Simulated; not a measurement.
# Energy of HfO₂ along a strain of the cell

System: HfO₂ (I4/mmm, 3 atoms in the cell).
Method: DFT PBE, scalar-relativistic, plane waves, PAW, no spin polarisation.

The 5 runs differ only in the geometry, by a strain of the cell at fixed fractional positions. Against run 3, the strain is εxx = η and εyy = η. The structure derives from an entry of the Crystallography Open Database.

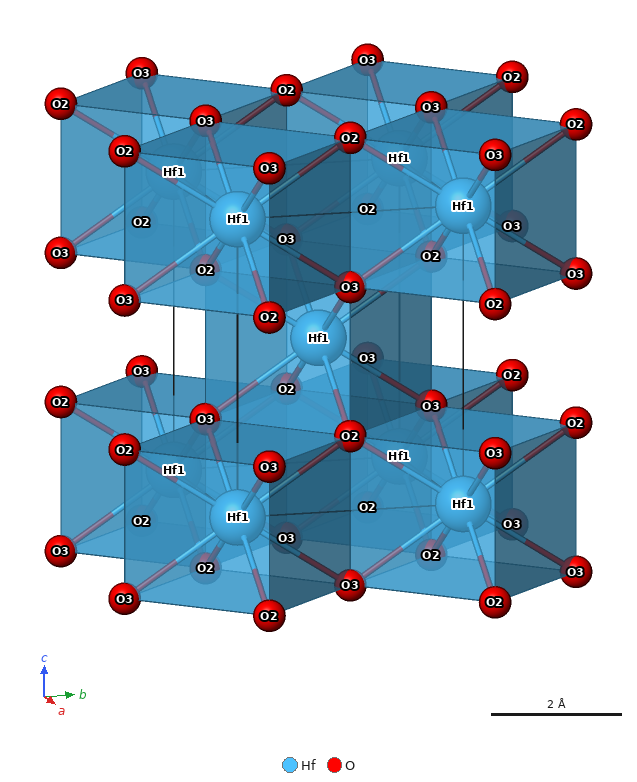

Figure 1. The structure of run 3 (polyhedral view of the cell 2 times as large as that of the calculation, set on its symmetry axes, seen slightly off an axis; polyhedra are completed across the faces of the cell; atoms are numbered from 1 in the order of the input). An atom can appear more than once, as a periodic image.

## Input of run 3
```yaml
crystal:
  lattice:
    - [0.0, 2.5575, 2.3529]
    - [2.5575, 0.0, 2.3529]
    - [2.5575, 2.5575, 0.0]
  atoms:
    - { symbol: Hf, position: [0.0, 0.0, 0.0] }
    - { symbol: O, position: [0.25, 0.25, 0.25] }
    - { symbol: O, position: [0.75, 0.75, 0.75] }
basis:
  ecutwfc: 420
kpoints:
  mp_grid: { grid: [8, 8, 8] }
hamiltonian:
  xc: pbe
scf:
  occupations: { method: gaussian, width: 0.05 }
output:
  forces: true
  stress: true
  eigenvalues: true
```

Command:
```bash
dft run input.yaml --threads 1 --pin off --max-ram 2560MiB --backend cpu --events-out ev --progress --plain --runs-dir out
```

Lattice vectors (Å) and fractional positions of run 3:
```
   0.000000    2.557500    2.352900
   2.557500    0.000000    2.352900
   2.557500    2.557500    0.000000
Hf  0.000000  0.000000  0.000000
O   0.250000  0.250000  0.250000
O   0.750000  0.750000  0.750000
```

Run 2 differs from it as follows:
```diff
-    - [0.0, 2.5575, 2.3529]
-    - [2.5575, 0.0, 2.3529]
-    - [2.5575, 2.5575, 0.0]
+    - [0.0, 2.4552, 2.3529]
+    - [2.4552, 0.0, 2.3529]
+    - [2.4552, 2.4552, 0.0]
```

## Results, with one run withheld

```tsv
run	strain parameter η (%)	free energy per atom, from the lowest run given (meV)	pressure (GPa)	gap on the mesh (eV)
1	−8.0000	461.07	97.52	4.24
2	−4.0000	?	?	?
3	0.0000	0.00	21.30	2.78
4	4.0000	34.30	−0.51	2.13
5	8.0000	190.01	−15.35	1.54
```

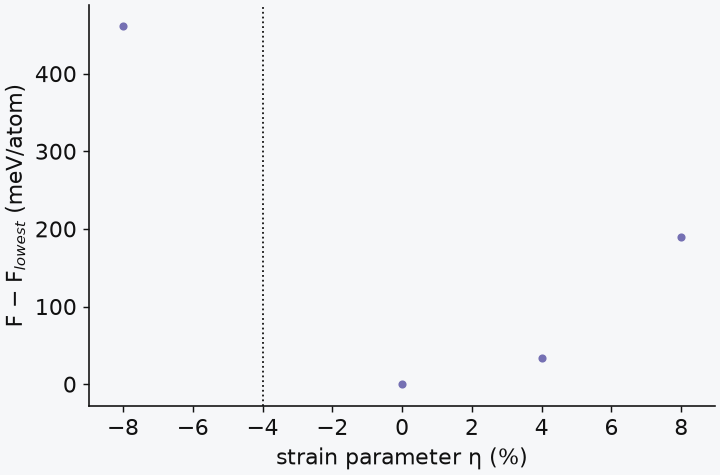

Figure 2. Free energy per atom of the runs given; the dotted line marks run 2.

Fit the runs given and predict run 2.

A quadratic polynomial in the coordinate, fitted to the 4 runs given, misses them by at most 12.03 meV per atom. With x = η − 1.0000, it reads F = −2.5722 − 6.6271 x + 4.9691 x² (meV per atom). At run 2 it gives 154.79 meV per atom, and the run itself gives 125.80. The fit has its minimum at η = 1.6668 %. The gap on the mesh goes, without turning, from 4.24 eV in run 1 to 1.54 eV in run 5; run 2 has 3.48 eV. These are gaps of this functional on this mesh, which can miss the band edges; they aren't the measured gap.

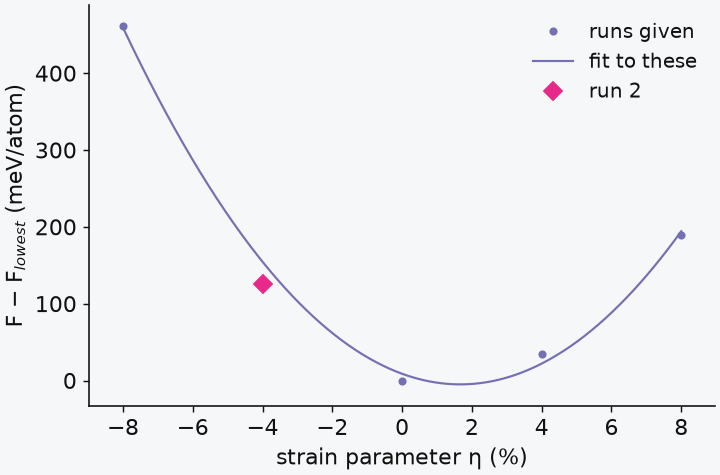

Figure 3. The fit and the withheld run.

## Output, shortened to warnings, some set-up lines, iterations and results (run 2)
```
Basis set: ecut = 420 eV, 535 PW (Γ), exchange–correlation on 48×48×48 points (8 copies of the dense FFT grid, shifted against one another)
Symmetry: 16 space group operations
k-points: 59 of 512
Initial density: superposition of atomic densities (neutral atoms: chi_scale 0, normalization atom), corrected by the library's trained network
[...]
SCF iter   1: F=—  HF=-16860.668095 eV  |F-HF|=—  |Δ(HF+E_count)|=         —  Δρ=3.35e-3  dr2=1.99e-3  ethr=1.77e-3  ⟨swp⟩=5.2  Hψ=5112  notcnv=0
SCF iter   2: F=—  HF=-16860.668882 eV  |F-HF|=—  |Δ(HF+E_count)|=   7.87e-4  Δρ=2.23e-3  dr2=6.82e-4  ethr=5.25e-6  ⟨swp⟩=2.1  Hψ=2746  notcnv=0
SCF iter   3: F=—  HF=-16860.669029 eV  |F-HF|=—  |Δ(HF+E_count)|=   1.47e-4  Δρ=9.78e-4  dr2=1.29e-4  ethr=1.79e-6  ⟨swp⟩=2.0  Hψ=2223  notcnv=0
SCF iter   4: F=—  HF=-16860.669160 eV  |F-HF|=—  |Δ(HF+E_count)|=   1.31e-4  Δρ=3.79e-4  dr2=1.86e-5  ethr=3.39e-7  ⟨swp⟩=2.9  Hψ=2595  notcnv=0
SCF iter   5: F=—  HF=-16860.669188 eV  |F-HF|=—  |Δ(HF+E_count)|=   2.79e-5  Δρ=8.80e-5  dr2=1.14e-6  ethr=4.89e-8  ⟨swp⟩=2.7  Hψ=2526  notcnv=0
SCF iter   6: F=-16860.669189 eV  HF=-16860.669189 eV  |F-HF|=2.76e-8  |Δ(HF+E_count)|=   1.16e-6  Δρ=2.53e-5  dr2=6.96e-8  ethr=2.63e-10  ⟨swp⟩=3.6  Hψ=6173  notcnv=0
SCF 1 converged in 6 iterations: F = -16860.669189 eV  dr2 = 6.96e-8
SCF converged after 6 iterations
Free energy (F): -16860.669189 eV
Harris-Foulkes:  -16860.669189 eV  (|F-HF|=2.76e-8)
Internal energy: -16860.669189 eV  (E = F + TS)
E sigma→0 (E₀):  -16860.669189 eV
Fermi energy:    21.196098 eV
--- Per-component energies (eV) ---
  E_band       = 175.315303
  E_kinetic    = 786.887420
  E_local      = -5329.483347  (includes V_loc(G=0)·N_el)
  E_nonlocal   = -1144.939297
  E_hartree    = 2487.075590
  E_xc         = -451.781478
  E_vxc        = -460.247038  (∫ρ·V_xc dr)
  E_paw        = -7246.263090  (= ΣΔE_a)
  E_vpaw       = 1348.933597  (= ΣTr[D̂ρ^β])
  E_aug_tail   = 0.005054  (compensation charges beyond the density's cutoff)
  E_ewald      = -5962.170040
  E_smearing   = -0.000000  (= −TS)
  E_closure    = -0.000000  (closes the sum)
  Σ components = -16860.669189   (vs F -16860.669189, Δ=0.00e0)
--- Forces (eV/Å), atoms counted from 1 ---
  atom   1  Hf    -0.00000000    -0.00000000     0.00000000
  atom   2  O     -0.00000000     0.00000000     0.00000000
  atom   3  O     -0.00000000     0.00000000     0.00000000
  max |Σ_I F_I| component: 3.47e-18 eV/Å
--- Stress (GPa, compression-positive) ---
       44.995410       0.000000       0.000000
        0.000000      44.995410      -0.000000
        0.000000       0.000000      68.251374
  P = ⅓ Tr σ = 52.7474 GPa (527.474 kbar)
```

Notes: Spin–orbit coupling is left out, which matters for Hf.

Time and hardware: 5 timed runs behind this (PBE single point; inputs of 3 atoms) took 0.97 to 1.8 s of wall time each (median 1.5 s), on one thread of Intel Xeon Platinum 8488C (Sapphire Rapids). The hosts were shared, and the program was a development build.
